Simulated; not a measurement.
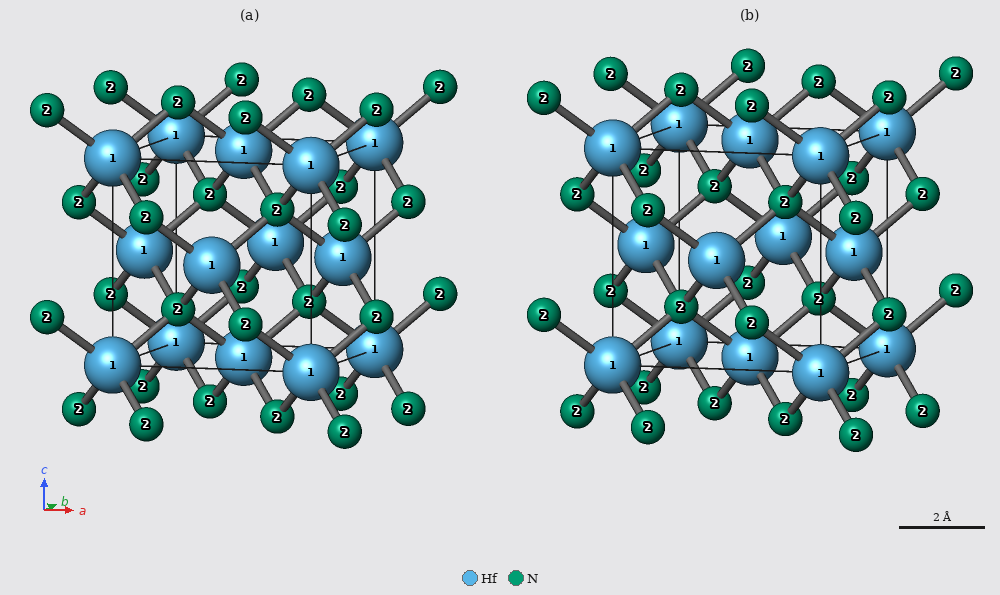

Left: a symmetric starting cell of HfN. Right: the same structure after one change, at the same scale. A ball-and-stick model of the conventional cell (4 times the calculation's cell), seen slightly off an axis. Lengths and directions refer to the drawn axes.

Method: DFT PBE, scalar-relativistic, plane waves, PAW. Settings: plane-wave cutoff 420 eV; k-point mesh 14 × 14 × 14; occupations gaussian; smearing width 0.1 eV; no spin polarisation.

Question: Which change leads from the left to the right?

Answer: All lengths are scaled by +4.8 % (volume +15.2 %), the atoms keeping their fractional coordinates. No relaxation follows. The starting cell wasn't computed here and needn't be at equilibrium, so the pressure needn't be due to the change alone.

Question: And its effect?

Answer: Near-neighbour distances before and after: Hf–N 2.126 → 2.229 Å. The space group stays F-43m (No. 216). The pressure is −19.7 GPa (not all of it need come from the change, since the unchanged cell can be under pressure at this level too). All forces vanish by symmetry.

Cost: the PBE single point behind this (2 atoms in its input) took 13 s on one thread (processor not recorded). Launch command: `dft run input.yaml --threads 1 --pin off --max-ram 1331MiB --backend cpu --events-out ev --progress --plain --runs-dir out`. The program was a development build.
